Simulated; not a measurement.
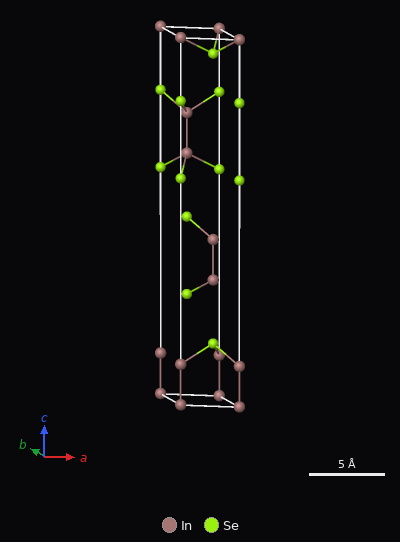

**Figure 1.** The structure (ball-and-stick view of the cell 3 times as large as that of the calculation, set on its symmetry axes, seen slightly off an axis).

**Band-structure calculation, with input and output: InSe**

- system: InSe (R3m, 4 atoms in the cell)
- method: DFT, r2SCAN+rVV10, plane waves, PAW, no spin polarisation

The structure derives from a Materials Project entry. The geometry comes from this level: r2scan-rvv10.

The program's output:
```
basis.fft_grid_basis auto: the FFT boxes are laid along the combinations [[1, 0, -1], [0, 1, -1], [0, 0, 1]] of the cell's own vectors, 4.020, 4.020 and 8.730 Å long. The dense box has 36×36×72 points. Along the cell's own vectors, as sized, it would have 72×72×72, 4.00 times as many. Of the 6 symmetry operations that the crystal satisfies within crystal.symmetry.tolerance (time reversal apart; of a slab, those that keep its plane) the dense box along the cell's own vectors carries 6, and the one as laid loses 4 of those. basis.fft_grid_basis: typed keeps the cell's own vectors: state it where this run's energies or levels are differenced outside the engine with another run's, or held beside a run that keeps those vectors.
scf.n_extra_bands = 5 over 29 filled bands (N_el = 58.0): the run solves 34 bands
Engine: dft, aarch64-unknown-linux-gnu
Pseudopotentials: kind: paw
Pseudopotential: In, paw, valence charge 13, recommended cutoff 500 eV (meta_gga), In.paw
Pseudopotential: Se, paw, valence charge 16, recommended cutoff 500 eV (meta_gga), Se.paw
Functional definition: r2SCAN+rVV10
  parameter k0 = 0.174
  parameter k1 = 0.065
  parameter a1 = 4.9479
  exchange = r2scan_x(k0 = k0, k1 = k1, a1 = a1)
  correlation = r2scan_c + rvv10(11.95, 0.0093)
Crystal: 4 atoms, lattice volume = 117.767 Å³
Basis set: ecut = 500 eV, 3001 PW (Γ), FFT grids on a1−a3, a2−a3, a3, exchange–correlation on 144×144×288 points (64 copies of the dense FFT grid, shifted against one another)
Bands: 34, of which v1, the nominal top of the filled ones, is band 29 counted from 1 (28 counted from 0)
Symmetry: 6 space group operations
Space group: R3m (ITA 160), of the structure as read, at distance tolerance 4.9e-5 Å
k-points: 65 of 512 (time reversal used)
Non-local potential: In, projectors of the file, l = 0: 2, l = 1: 2, l = 2: 2, l = 3: 2
Non-local potential: Se, projectors of the file, l = 0: 2, l = 1: 2, l = 2: 3, l = 3: 1
PAW form: soft (Blöchl's): semilocal exchange-correlation on the pseudo side does not see the compensation charge
rVV10 density: all electrons in the spheres
PAW frozen core: In, regenerated for the run's functional (the file was generated under x = pbe(κ = 0.804, μ = 0.2195149727645171), c = pbe(β = 0.06672455060314922))
PAW frozen core: Se, regenerated for the run's functional (the file was generated under x = pbe(κ = 0.804, μ = 0.2195149727645171), c = pbe(β = 0.06672455060314922))
PAW one-centre angular grid: In, 590 points (default); XC on 289 of its mesh's 2783 points in the sphere
PAW one-centre angular grid: Se, 590 points (default); XC on 160 Gauss nodes
Initial density: superposition of atomic densities (neutral atoms: chi_scale 0, normalization atom), corrected by the library's trained network
Initial wavefunctions: pseudopotential atomic-orbital guess
Functional: x = r2scan, c = r2scan + rvv10(b = 11.95, C = 0.0093); τ floored in thin density (d = 2e-4 eV/Å³)
SCF iter   1: F=—  HF=-22176.120702 eV  |F-HF|=—  |Δ(HF+E_count)|=         —  Δρ=5.58e-3  dr2=2.55e-2  dr2_τ=1.48e-2  ethr=1.77e-3  ⟨swp⟩=6.6  Hψ=9487  notcnv=0
preconditioner: auto → Resta (q_TF=auto, 2.425 Å⁻¹)  ε∞=3.2  [insulator: Δε(μ)=0.776 eV  Ē_g=14.242 eV  σ=0.030 eV  W_gap=1.00  n_scr=30 (ndim 8)  ℏωp=21.1 eV  f_vac=0.090  D(μ)=0.00/eV (n_scr^D=0)  ε∞_Penn≈3.2]
SCF iter   2: F=—  HF=-22176.138731 eV  |F-HF|=—  |Δ(HF+E_count)|=   1.80e-2  Δρ=2.41e-3  dr2=5.36e-3  dr2_τ=2.10e-4  ethr=4.40e-5  ⟨swp⟩=2.4  Hψ=4271  notcnv=0  defer=63
SCF iter   3: F=—  HF=-22176.139369 eV  |F-HF|=—  |Δ(HF+E_count)|=   6.38e-4  Δρ=6.49e-4  dr2=4.57e-4  dr2_τ=1.10e-5  ethr=9.24e-6  ⟨swp⟩=2.8  Hψ=3447  notcnv=0  defer=63
SCF iter   4: F=—  HF=-22176.139439 eV  |F-HF|=—  |Δ(HF+E_count)|=   7.00e-5  Δρ=1.41e-4  dr2=3.09e-5  dr2_τ=6.41e-7  ethr=7.88e-7  ⟨swp⟩=3.0  Hψ=4038  notcnv=0  defer=63
SCF iter   5: F=—  HF=-22176.139518 eV  |F-HF|=—  |Δ(HF+E_count)|=   7.89e-5  Δρ=4.93e-5  dr2=4.46e-6  dr2_τ=1.38e-7  ethr=5.33e-8  ⟨swp⟩=2.0  Hψ=4033  notcnv=0  defer=63
SCF iter   6: F=—  HF=-22176.139519 eV  |F-HF|=—  |Δ(HF+E_count)|=   1.35e-6  Δρ=1.61e-5  dr2=9.92e-7  dr2_τ=2.73e-8  ethr=7.68e-9  ⟨swp⟩=2.0  Hψ=3299  notcnv=0  defer=63
SCF iter   7: F=-22176.139519 eV  HF=-22176.139519 eV  |F-HF|=3.67e-9  |Δ(HF+E_count)|=   6.76e-8  Δρ=5.49e-6  dr2=4.87e-8  dr2_τ=3.26e-9  ethr=1.72e-10  ⟨swp⟩=7.9  Hψ=10572  notcnv=0
SCF 1 converged in 7 iterations: F = -22176.139519 eV  dr2 = 4.87e-8
  greatest PAW one-centre occupation: 1.000 electrons in one spin orbital (limit 2), on the Se atom at site 3 (counted from 0), in its partial waves of l = 2
```

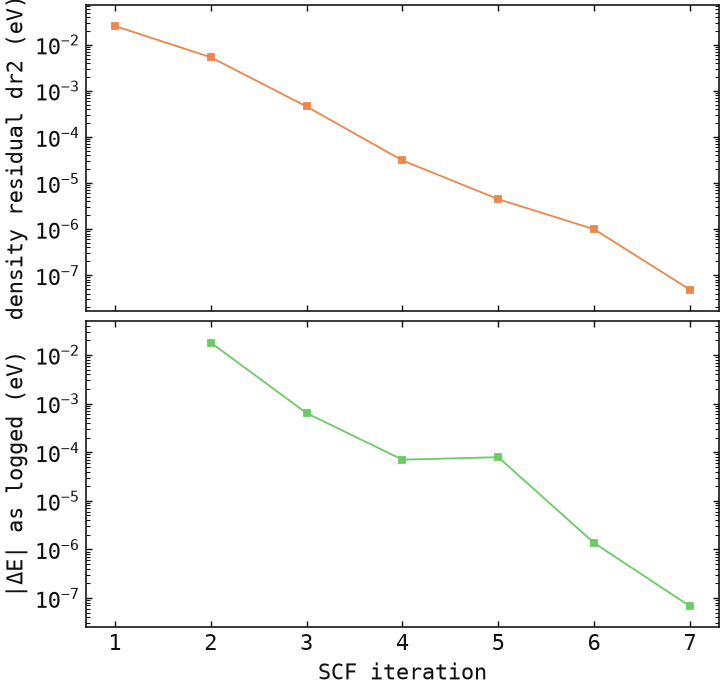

**Figure 2.** Convergence of the self-consistent field: density residual dr2 and size of the energy change against the SCF iteration. The residual falls at every step.

```
NSCF: frozen V_eff on 8 k-points
SCF converged after 7 iterations
Free energy (F): -22176.139519 eV
Harris-Foulkes:  -22176.139519 eV  (|F-HF|=3.67e-9)
Internal energy: -22176.139519 eV  (E = F + TS)
E sigma→0 (E₀):  -22176.139519 eV
Fermi energy:    7.353248 eV
--- Per-component energies (eV) ---
  E_band       = -960.634337
  E_kinetic    = 722.469263
  E_local      = -7936.814970  (includes V_loc(G=0)·N_el)
  E_nonlocal   = -454.925182
  E_hartree    = 3659.553697
  E_xc         = -591.255649
  E_vxc        = -422.415144  (∫ρ·V_xc dr)
  E_paw        = -12219.735983  (= ΣΔE_a)
  E_vpaw       = -213.188553  (= ΣTr[D̂ρ^β])
  E_aug_tail   = -0.000400  (compensation charges beyond the density's cutoff)
  E_vtau       = 25.142160  (kinetic-family band-sum trace: ∫τ·v_τ [+ j·A + Jᵃ·Aᵃ] dr)
  E_ewald      = -5353.831846
  E_core_change = -1.598449  (= ΣΔE_core)
  E_smearing   = -0.000000  (= −TS)
  E_closure    = -0.000000  (closes the sum)
  Σ components = -22176.139519   (vs F -22176.139519, Δ=0.00e0)
--- Forces (eV/Å), atoms counted from 1 ---
  atom   1  In     0.00000000     0.00000000    -0.00058330
  atom   2  In    -0.00000000     0.00000000     0.00056296
  atom   3  Se     0.00000000    -0.00000000     0.00069201
  atom   4  Se     0.00000000    -0.00000000    -0.00067894
  max |Σ_I F_I| component: 7.27e-6 eV/Å
--- Stress (GPa, compression-positive) ---
       -0.013272       0.000000       0.000000
        0.000000      -0.013272      -0.000000
        0.000000      -0.000000      -0.005948
  P = ⅓ Tr σ = -0.0108 GPa (-0.108 kbar)
--- Band table (eV; the first three rows and the last of 65) ---
  k-point 0: bands = ["-41.2896", "-41.2896", "-41.2866", "-41.2866", "-41.2602", "-41.2602", "-41.2584", "-41.2584", "-41.2483", "-41.2469", "-8.3923", "-8.1935", "-8.1935", "-8.1039", "-8.1039", "-8.0889", "-8.0889", "-7.8963", "-7.8963", "-7.8881", "-7.0566", "-6.6343", "0.4725", "3.5880", "5.4426", "5.5662", "5.5662", "5.6499", "5.6499", "8.9340", "9.4575", "11.5893", "11.5893", "12.6815"]
  k-point 1: bands = ["-41.2896", "-41.2895", "-41.2866", "-41.2866", "-41.2602", "-41.2602", "-41.2584", "-41.2584", "-41.2482", "-41.2469", "-8.3950", "-8.2519", "-8.1907", "-8.1714", "-8.0932", "-8.0925", "-8.0811", "-7.9322", "-7.8977", "-7.8281", "-6.8776", "-6.4862", "0.5900", "3.2937", "4.6015", "5.1967", "5.3684", "5.4840", "5.8227", "9.2884", "10.1007", "10.8983", "11.7377", "12.2147"]
  k-point 2: bands = ["-41.2896", "-41.2894", "-41.2866", "-41.2865", "-41.2602", "-41.2602", "-41.2585", "-41.2584", "-41.2482", "-41.2468", "-8.4348", "-8.3197", "-8.2931", "-8.1875", "-8.1036", "-8.0649", "-8.0584", "-7.9503", "-7.9010", "-7.7740", "-6.4510", "-6.1251", "0.8006", "2.4636", "3.3895", "4.8704", "4.9731", "5.0994", "5.9121", "9.2250", "9.4614", "11.3908", "11.5733", "11.9434"]
  k-point 64: bands = ["-41.2896", "-41.2896", "-41.2866", "-41.2866", "-41.2602", "-41.2602", "-41.2584", "-41.2584", "-41.2483", "-41.2469", "-8.3921", "-8.1937", "-8.1937", "-8.1038", "-8.1038", "-8.0890", "-8.0890", "-7.8976", "-7.8962", "-7.8962", "-6.8960", "-6.8028", "0.8301", "2.6169", "5.4903", "5.4903", "5.7325", "5.7325", "6.9540", "7.7507", "9.4941", "11.5087", "11.5087", "12.9918"]
```

File bands.tsv:
```
# k_distance	band_0	band_1	band_2	band_3	band_4	band_5	band_6	band_7	band_8	band_9	band_10	band_11	band_12	band_13	band_14	band_15	band_16	band_17	band_18	band_19	band_20	band_21	band_22	band_23	band_24	band_25	band_26	band_27	band_28	band_29	band_30	band_31	band_32	band_33
# fermi_ev = 7.353248
# lock_threshold_ev = 1e-6
# [0, 0, 0] at k_distance = 0.000000
# [-0.5, -0.5, -0.5] at k_distance = 0.373300
# [-0.5, -0.1793416274, -0.8206583726] at k_distance = 1.375723
# [-0.1793416274, 0.1793416274, -0.5] at k_distance = 1.633879
# [0, 0, -0.5] at k_distance = 2.194526
# [0, 0.3396708137, -0.3396708137] at k_distance = 2.740112
# [-0.3396708137, 0, -0.6603291863] at k_distance = 2.991333
# [-0.5, 0, -0.5] at k_distance = 3.492545
# levels_relative_to = fermi_ev
# free_energy_ev = -22176.139519
# largest_residual_norms_ev = 2.940e-4 2.768e-4 2.953e-4 3.163e-4 3.881e-4 4.018e-4 3.647e-4 3.543e-4 3.284e-4 3.870e-4 2.799e-4 2.875e-4 3.311e-4 3.055e-4 2.569e-4 2.541e-4 2.468e-4 3.102e-4 2.663e-4 2.596e-4 5.298e-4 4.517e-4 1.905e-3 1.814e-3 2.308e-3 2.410e-3 2.856e-3 2.734e-3 2.670e-3 9.956e-4 1.049e-3 1.408e-3 2.205e-3 1.936e-3
0.000000	-48.642816	-48.642816	-48.639859	-48.639859	-48.613404	-48.613404	-48.611664	-48.611664	-48.601502	-48.600158	-15.745547	-15.546703	-15.546703	-15.457195	-15.457195	-15.442180	-15.442180	-15.249546	-15.249546	-15.241330	-14.409879	-13.987540	-6.880731	-3.765237	-1.910605	-1.787015	-1.787015	-1.703313	-1.703313	1.580752	2.104236	4.236033	4.236033	5.328248
0.373300	-48.642816	-48.642816	-48.639859	-48.639859	-48.613404	-48.613404	-48.611664	-48.611664	-48.601502	-48.600158	-15.745324	-15.546906	-15.546906	-15.457064	-15.457064	-15.442215	-15.442215	-15.250889	-15.249431	-15.249431	-14.249273	-14.156088	-6.523133	-4.736369	-1.862929	-1.862929	-1.620737	-1.620737	-0.399239	0.397481	2.140853	4.155463	4.155463	5.638525
1.375723	-48.642636	-48.642607	-48.639680	-48.639651	-48.613463	-48.613435	-48.611723	-48.611693	-48.601319	-48.599976	-15.885143	-15.788246	-15.676348	-15.564964	-15.443253	-15.401203	-15.391889	-15.289815	-15.282739	-15.074969	-12.890446	-12.832215	-6.774577	-5.966593	-4.505368	-4.155114	-3.006683	-2.705208	-2.246041	1.500941	2.402039	3.252761	4.389090	5.738074
1.633879	-48.642636	-48.642607	-48.639680	-48.639651	-48.613463	-48.613435	-48.611723	-48.611693	-48.601319	-48.599976	-15.885143	-15.788246	-15.676348	-15.564964	-15.443253	-15.401203	-15.391889	-15.289815	-15.282739	-15.074969	-12.890446	-12.832215	-6.774577	-5.966593	-4.505368	-4.155114	-3.006683	-2.705208	-2.246041	1.500941	2.402039	3.252761	4.389090	5.738074
2.194526	-48.642788	-48.642498	-48.639831	-48.639542	-48.613480	-48.613408	-48.611746	-48.611661	-48.601339	-48.599995	-15.889173	-15.773104	-15.677740	-15.541789	-15.471115	-15.379586	-15.373180	-15.319227	-15.257767	-15.078384	-13.111933	-12.933259	-6.977250	-6.113164	-3.968364	-2.828174	-2.821879	-2.743578	-2.135882	1.038557	1.865622	3.618350	3.934144	4.624478
2.740112	-48.642629	-48.642614	-48.639673	-48.639657	-48.613463	-48.613435	-48.611723	-48.611694	-48.601319	-48.599976	-15.885595	-15.788211	-15.676350	-15.565130	-15.442942	-15.401477	-15.391899	-15.288480	-15.284039	-15.074873	-12.891733	-12.825594	-6.772284	-5.966967	-4.509923	-4.173761	-3.044440	-2.684034	-2.217242	1.541363	2.319319	3.283527	4.362043	5.761899
2.991333	-48.642629	-48.642614	-48.639673	-48.639657	-48.613463	-48.613435	-48.611723	-48.611694	-48.601319	-48.599976	-15.885595	-15.788211	-15.676350	-15.565130	-15.442942	-15.401477	-15.391899	-15.288480	-15.284039	-15.074873	-12.891733	-12.825594	-6.772284	-5.966967	-4.509923	-4.173761	-3.044440	-2.684034	-2.217242	1.541363	2.319319	3.283527	4.362043	5.761899
3.492545	-48.642788	-48.642498	-48.639831	-48.639542	-48.613480	-48.613408	-48.611746	-48.611661	-48.601339	-48.599996	-15.881709	-15.781569	-15.676739	-15.542280	-15.471004	-15.379384	-15.373176	-15.320539	-15.257426	-15.078580	-13.026613	-13.019672	-6.915057	-6.231984	-3.724775	-3.097085	-3.004274	-2.541215	-1.976063	1.080317	1.809204	3.265719	3.537604	4.225949
```

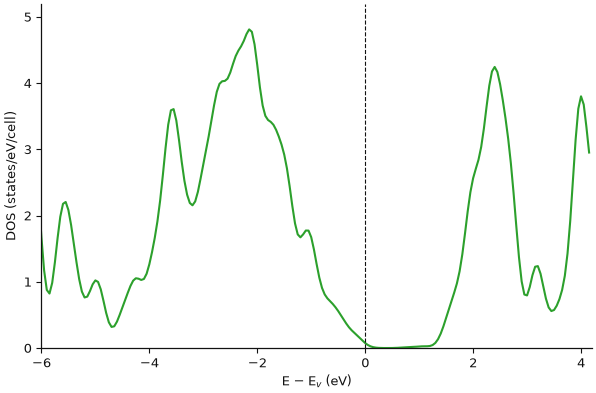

**Figure 3.** Density of states (the curve is built from the levels of the k mesh with Gaussians 0.3 eV wide, which also blur the band edges), with energies from the valence-band top. There is a gap of 0.80 eV on the k-point mesh. Small ripples come from the finite k-point mesh.

The run was set up as follows.

The input:
```yaml
crystal:
  lattice:
    - [2.0098861422, 1.1604083052, 8.4157318327]
    - [-2.0098861422, 1.1604083052, 8.4157318327]
    - [0.0, -2.3208166104, 8.4157318327]
  atoms:
    - { symbol: In, position: [0.1112681134, 0.1112681134, 0.1112681134] }
    - { symbol: In, position: [0.0009286796, 0.0009286796, 0.0009286796] }
    - { symbol: Se, position: [0.6174037271, 0.6174037271, 0.6174037271] }
    - { symbol: Se, position: [0.8280974699, 0.8280974699, 0.8280974699] }
kpoints:
  mp_grid: { grid: [8, 8, 8] }
  band_path:
    path:
      - [0.0, 0.0, 0.0]
      - [-0.5, -0.5, -0.5]
      - [-0.5, -0.1793416274, -0.8206583726]
      - [-0.1793416274, 0.1793416274, -0.5]
      - [0.0, 0.0, -0.5]
      - [0.0, 0.3396708137, -0.3396708137]
      - [-0.3396708137, 0.0, -0.6603291863]
      - [-0.5, 0.0, -0.5]
    npoints: 1
hamiltonian:
  xc: r2scan
  dispersion: rvv10
scf:
  occupations: { method: fermi_dirac, width: 0.03 }
  n_extra_bands: 5
output:
  forces: true
  stress: true
  eigenvalues: true
```

Command:
```bash
dft run input.yaml --threads 2 --pin off --max-ram 2211MiB --backend cpu --events-out ev --progress --plain --runs-dir out
```

Results in brief:

- outcome: converged
- space group (tolerance 0.01 Å): R3m (160)
- electrons treated: 58
- free energy: −22176.1395 eV
- Fermi energy: 7.353 eV
- band gap: 0.80 eV
- pressure: −0.01 GPa
- largest force (length of the vector): 0.001 eV/Å
- hardware: 2 threads of Arm Neoverse V2, 24 GiB of memory available, shared host
- wall time: 40 s (CPU time 80 s)
- peak memory: 0.85 GiB
